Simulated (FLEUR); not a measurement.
# LiBi: 7 runs along one coordinate

System: LiBi (P4/mmm, 2 atoms in the cell).
Method: Kohn-Sham DFT of a periodic cell, PBE, all-electron, no spin polarisation (FLEUR MaX-R8.1 (later development tree)).

The 7 runs differ only in the geometry, by an even scaling of the cell at fixed fractional positions. The structure derives from a Materials Project entry.

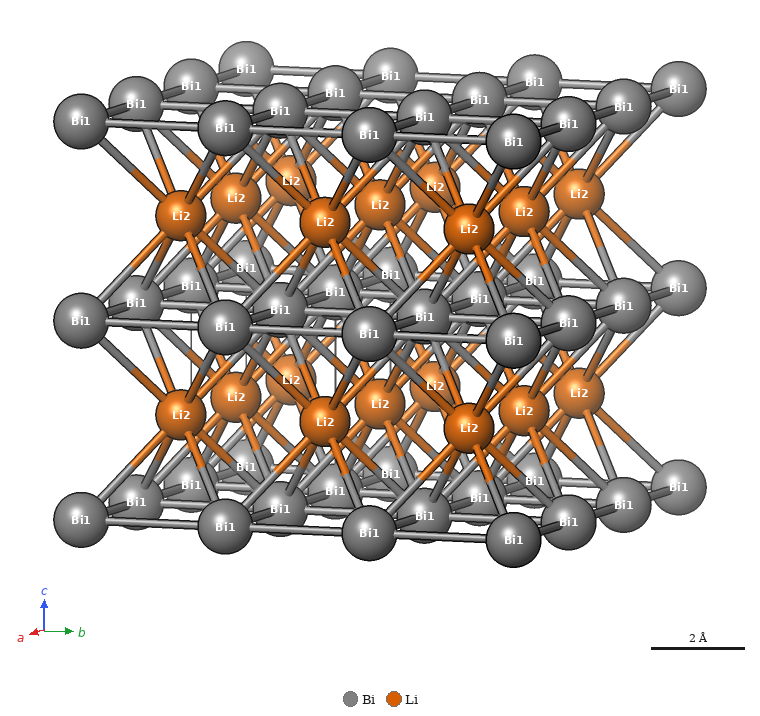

Figure 1. The structure of run 4 (ball-and-stick view of the cell of the calculation, repeated 3 × 3 × 2, seen slightly off an axis; atoms are numbered from 1 in the order of the input).

## Input of run 4
```
<?xml version="1.0" encoding="UTF-8" standalone="no"?>
<fleurInput fleurInputVersion="0.39">
   <comment>
      LiBi                                                                                                
   </comment>
   <calculationSetup>
      <cutoffs Kmax="4.1" Gmax="12.7" GmaxXC="12.7" numbands="0"/>
      <scfLoop itmax="60" minDistance="0.00001" maxIterBroyd="15" imix="Anderson" alpha="0.05" precondParam="0.0" spinf="2.0" sdNocoIR="T"/>
      <coreElectrons ctail="T" frcor="F" kcrel="0" coretail_lmax="0"/>
      <xcFunctional name="pbe" relativisticCorrections="F"/>
      <magnetism jspins="1"/>
      <soc l_soc="F" theta="0.0" phi="0.0" spav="F"/>
      <expertModes spex="0" secvar="F"/>
      <geometryOptimization l_f="T" forcealpha="1.0" forcemix="BFGS" epsdisp="0.0005" epsforce="0.0002"/>
      <ldaU l_linMix="F" mixParam="0.05" spinf="1.0"/>
   </calculationSetup>
   <cell>
      <bzIntegration valenceElectrons="24.0" mode="hist" fermiSmearingEnergy="0.00183747">
         <kPointListSelection listName="default-1"/>
         <!-- k-points included here -->
         <xi:include xmlns:xi="http://www.w3.org/2001/XInclude" href="kpts.xml"> </xi:include>
      </bzIntegration>
      <!-- symmetry operations included here -->
      <xi:include xmlns:xi="http://www.w3.org/2001/XInclude" href="sym.xml"> </xi:include>
      <bulkLattice scale="1.0">
         <bravaisMatrix>
            <row-1>    6.2750057287772973     0.0000000000000000     0.0000000000000000</row-1>
            <row-2>    0.0000000000000000     6.2750057287772973     0.0000000000000000</row-2>
            <row-3>    0.0000000000000000     0.0000000000000000     8.1632165386897633</row-3>
         </bravaisMatrix>
      </bulkLattice>
   </cell>
   <atomSpecies>
      <species name="Bismuth (Bi)" element="Bi" atomicNumber="83">
         <mtSphere radius="2.66" gridPoints="879" logIncrement="0.015"/>
         <atomicCutoffs lmax="11" lnonsphr="8"/>
         <electronConfig flipSpins="F">
            <coreConfig>(1s1/2) (2s1/2) (2p1/2) (2p3/2) (3s1/2) (3p1/2) (3p3/2) (4s1/2) (3d3/2) (3d5/2) (4p1/2) (4p3/2) (5s1/2) (4d3/2) (4d5/2) (4f5/2) (4f7/2)</coreConfig>
            <valenceConfig>(5p1/2) (5p3/2) (6s1/2) (5d3/2) (5d5/2) (6p1/2) (6p3/2)</valenceConfig>
            <stateOccupation state="(6p1/2)" spinUp="0.500000" spinDown="0.500000"/>
            <stateOccupation state="(6p3/2)" spinUp="1.000000" spinDown="1.000000"/>
         </electronConfig>
         <energyParameters s="6" p="6" d="5" f="5"/>
         <lo type="SCLO" l="1" n="5" eDeriv="0"/>
         <lo type="SCLO" l="1" n="5" eDeriv="1"/>
         <lo type="SCLO" l="0" n="6" eDeriv="2"/>
         <lo type="SCLO" l="2" n="5" eDeriv="2"/>
         <lo type="SCLO" l="3" n="5" eDeriv="2"/>
      </species>
      <species name="Lithium (Li)" element="Li" atomicNumber="3">
         <mtSphere radius="2.13" gridPoints="879" logIncrement="0.012"/>
         <atomicCutoffs lmax="11" lnonsphr="8"/>
         <electronConfig flipSpins="F">
            <coreConfig></coreConfig>
            <valenceConfig>(1s1/2) (2s1/2)</valenceConfig>
            <stateOccupation state="(2s1/2)" spinUp="0.500000" spinDown="0.500000"/>
         </electronConfig>
         <energyParameters s="2" p="2" d="3" f="4"/>
         <lo type="SCLO" l="0" n="1" eDeriv="0"/>
         <lo type="SCLO" l="1" n="2" eDeriv="2"/>
         <lo type="SCLO" l="2" n="3" eDeriv="2"/>
      </species>
   </atomSpecies>
   <atomGroups>
      <atomGroup species="Bismuth (Bi)">
         <relPos label="                   1">.0000000000 .0000000000 .0000000000</relPos>
         <force calculate="T" relaxXYZ="TTT"/>
      </atomGroup>
      <atomGroup species="Lithium (Li)">
         <relPos label="                   2">1.000/2.000 1.000/2.000 1.000/2.000</relPos>
         <force calculate="T" relaxXYZ="TTT"/>
      </atomGroup>
   </atomGroups>
   <output dos="F" band="F" slice="F">
      <checks vchk="F" cdinf="F"/>
      <bandDOS minEnergy="-.5*Htr" maxEnergy="0.5*Htr" sigma="0.015" storeEVData="T"/>
      <vacuumDOS vacdos="F" integ="F" star="F" nstars="0" locx1="0.0" locy1="0.0" locx2="0.0" locy2="0.0" nstm="0" tworkf="0.0"/>
      <unfoldingBand unfoldBand="F" supercellX="1" supercellY="1" supercellZ="1"/>
      <plotting iplot="0" polar="F">
         <plot TwoD="T" vec1="  1.0  0.0  0.0" vec2="  0.0  1.0  0.0" vec3="  0.0  0.0  1.0" zero="  0.0  0.0  0.0" file="plot"/>
      </plotting>
      <chargeDensitySlicing numkpt="0" minEigenval="0.0" maxEigenval="0.0" nnne="0" pallst="F"/>
      <specialOutput eonly="F"/>
      <moessbauerParams electricFieldGradient="T" isomerShift="T" coreHyperfine="T" valenceHyperfine="T"/>
      <magneticCircularDichroism mcd="F" energyLo="-10.0" energyUp="0.0"/>
   </output>
  <!-- We include the file relax.xml here to enable relaxations (see documentation) -->
  <xi:include xmlns:xi="http://www.w3.org/2001/XInclude" href="relax.xml"> <xi:fallback/> </xi:include>
</fleurInput>
```

Command:
```bash
inpgen -f crystal.txt -profile fastHighL; fleur_MPI
```

Run 3 has the same physical settings and fractional positions; its lattice vectors (Å) are:
```
   3.298304    0.000000    0.000000
   0.000000    3.298304    0.000000
   0.000000    0.000000    4.290795
```

## Results, with one run withheld

```csv
run,volume per atom (Å³),"free energy per atom, from the lowest run given (meV)"
1,22.387,18.09
2,22.863,9.42
3,23.339,?
4,23.816,0.66
5,24.292,0.00
6,24.768,1.50
7,25.245,4.92
```

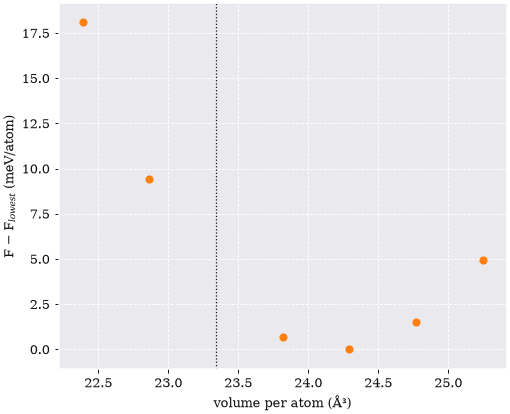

Figure 2. Free energy per atom of the runs given; the dotted line marks run 3.

Fit the runs given and predict run 3.

A cubic polynomial in V^(−2/3) (the Birch–Murnaghan form), fitted to the 6 runs given, misses them by at most 0.01 meV per atom. With x = V^(−2/3) − 0.12066 Å⁻², it reads F = 0.50546 + 991.27 x + 4.4836e+05 x² + 8.229e+05 x³ (meV per atom). At run 3 it gives 3.71 meV per atom, and the run itself gives 3.71. The fit has its minimum at 24.192 Å³ per atom, where V d²F/dV² gives 37.5 GPa. Cell shape and fractional positions are held, so this is the stiffness under even scaling; the relaxed bulk modulus wasn't computed.

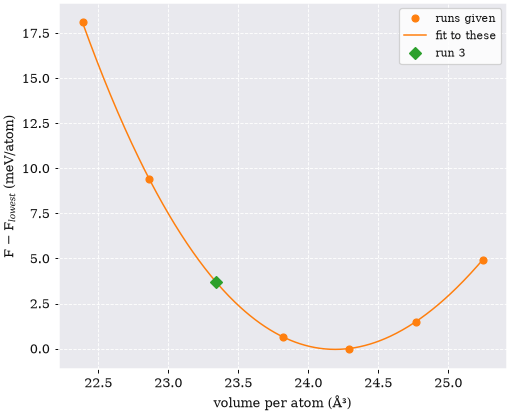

Figure 3. The fit and the withheld run.

## End of the output (run 3)
```
[...]

 Iteration:     6   Distance:       0.04445059 me/bohr^3
Nuclear radius smaller than smallest radial mesh point for atom type 2 -- skipping its core isomer shift
Nuclear radius smaller than smallest radial mesh point for atom type 2 -- skipping its isomer shift

 Iteration:     7   Distance:       0.00664830 me/bohr^3
Nuclear radius smaller than smallest radial mesh point for atom type 2 -- skipping its core isomer shift
Nuclear radius smaller than smallest radial mesh point for atom type 2 -- skipping its isomer shift

 Iteration:     8   Distance:       0.00645552 me/bohr^3
Nuclear radius smaller than smallest radial mesh point for atom type 2 -- skipping its core isomer shift
Nuclear radius smaller than smallest radial mesh point for atom type 2 -- skipping its isomer shift

 Iteration:     9   Distance:       0.00083334 me/bohr^3
Nuclear radius smaller than smallest radial mesh point for atom type 2 -- skipping its core isomer shift
Nuclear radius smaller than smallest radial mesh point for atom type 2 -- skipping its isomer shift

 Iteration:    10   Distance:       0.00018199 me/bohr^3
Nuclear radius smaller than smallest radial mesh point for atom type 2 -- skipping its core isomer shift
Nuclear radius smaller than smallest radial mesh point for atom type 2 -- skipping its isomer shift

 Iteration:    11   Distance:       0.00016803 me/bohr^3
Nuclear radius smaller than smallest radial mesh point for atom type 2 -- skipping its core isomer shift
Nuclear radius smaller than smallest radial mesh point for atom type 2 -- skipping its isomer shift

 Iteration:    12   Distance:       0.00001029 me/bohr^3
Nuclear radius smaller than smallest radial mesh point for atom type 2 -- skipping its core isomer shift
Nuclear radius smaller than smallest radial mesh point for atom type 2 -- skipping its isomer shift

 Iteration:    13   Distance:       0.00000269 me/bohr^3

 ********************************************************************
 Run finished successfully
 Stop message:
   all done
 ********************************************************************
```

Notes: Spin–orbit coupling is left out, which matters for Bi.

Wall time of the runs with 2 atoms in the input: PBE equation of state (6 runs), 45 to 57 s each; PBE single point, 1.7 min. They ran on one thread of Arm Neoverse V1. The times give a sense of scale, and aren't a controlled comparison. The hosts were shared with other jobs.
